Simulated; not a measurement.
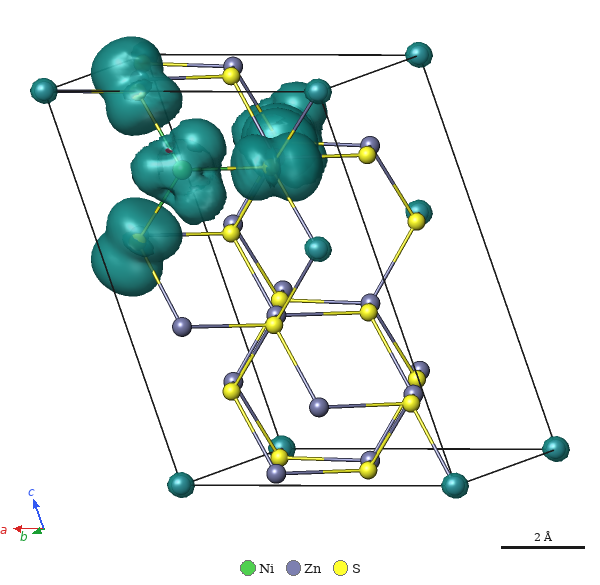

Figure 1: Zn$_{14}$NiS$_{15}$ (cell charge +1, with a compensating background) (cell with a defect). Isosurfaces of the magnetisation density (up minus down) at +0.015 (teal) and −0.015 e/Å³ (pink), seen at an oblique angle. Sticks mark near contacts.

Spin-polarised.

Level of theory: DFT PBE, scalar-relativistic, plane waves, PAW.

The density is the valence pseudo-density of a PAW calculation; it isn't the true density close to the nuclei.

```
Ni Zn S
1.0
     0.00000   -6.66182    0.00000
     0.00000   -2.22061    9.44929
    -9.61551   -3.33091    0.00000
Ni Zn S
1 14 15
Direct
  0.59787 0.99864 0.80051
  0.79637 0.00236 0.40224
  0.20109 0.00245 0.60039
  0.39802 0.00237 0.19883
  0.00085 0.00247 0.00068
  0.38035 0.66672 0.80054
  0.57629 0.66676 0.40071
  0.97599 0.66619 0.60243
  0.17646 0.66675 0.20037
  0.77787 0.66621 0.99864
  0.15747 0.33274 0.80056
  0.35530 0.33575 0.40062
  0.75748 0.33275 0.60014
  0.95531 0.33573 0.20053
  0.55700 0.33274 0.00103
  0.52260 0.23880 0.80060
  0.71655 0.25121 0.40071
  0.11793 0.25062 0.60074
  0.31664 0.25123 0.20046
  0.91807 0.25065 0.00039
  0.07558 0.58323 0.80055
  0.26886 0.58604 0.40145
  0.67193 0.58288 0.60093
  0.86974 0.58604 0.19962
  0.47232 0.58289 0.00016
  0.30310 0.91895 0.80056
  0.49294 0.91673 0.39973
  0.88497 0.91999 0.61010
  0.09210 0.91673 0.20133
  0.69442 0.92002 0.99097
```

Which atoms carry the moments, and with what signs?

Answer. The largest spin moments sit on Ni: +1.3 μB in one cell of 30 atoms, with smaller moments on other sites: S (up to +0.13 μB): with much of the spin spread outside that site. The cell of the calculation (30 atoms) carries 2.4 μB of net spin moment.

Time and hardware: the PBE relaxation behind this (30 atoms in its input) needed 2.2 min of wall time on 4 threads of AMD EPYC 9R45 (Zen 5), with a peak memory of 3.2 GiB. The command was `dft run input.yaml --threads 4 --pin off --max-ram 10240MiB --backend cpu --events-out ev --progress --plain --runs-dir out`. The host was shared, and the program was a development build.
